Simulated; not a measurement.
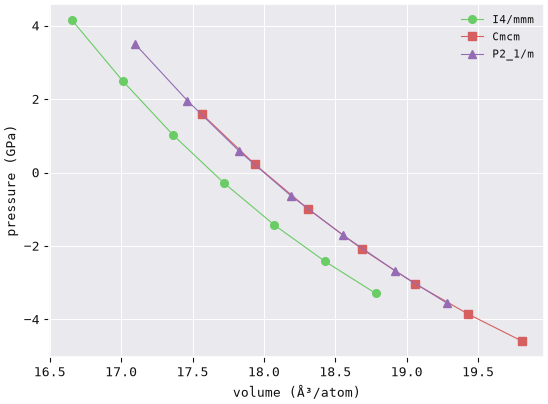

The plot gives the computed pressure against volume, with one curve for each structure, for Ga.

Method: all-electron LAPW DFT, no spin polarisation; energies at scaled volumes of the given cell, shape and fractions fixed, counted from the fit's minimum, third-order Birch-Murnaghan fit. Level: PBEsol.

- occupations: Fermi–Dirac
- smearing width: 0.05 eV
- potentials: all electron LAPW, scalar relativistic

Settings that differ: I4/mmm: k mesh 13×13×13; Cmcm: k mesh 10×10×8; P2_1/m: k mesh 10×8×7.

### For I4/mmm: read off the course of the pressure.

It falls from 4.15 GPa at volume 16.66 Å³/atom to −3.29 GPa at 18.78 Å³/atom, and changes sign near 17.64 Å³/atom.

### For Cmcm: what does the pressure do across the range?

It falls from 1.60 GPa at volume 17.56 Å³/atom to −4.59 GPa at 19.81 Å³/atom, and changes sign near 18.00 Å³/atom.

### For P2_1/m: how does the pressure vary with volume?

It falls from 3.49 GPa at volume 17.10 Å³/atom to −3.56 GPa at 19.28 Å³/atom, and changes sign near 18.00 Å³/atom.

Keep in mind: the atomic fractions, and in a volume scan the shape, are frozen while scaling, which makes layered, chain and framework solids too stiff.

Time and hardware: 3 timed runs behind this (PBEsol equation of state) took 75 s to 3.5 min of wall time each, on one thread of AMD EPYC 7R43 (Zen 3) or Arm Neoverse V2. The hosts were shared, and the program was a development build.
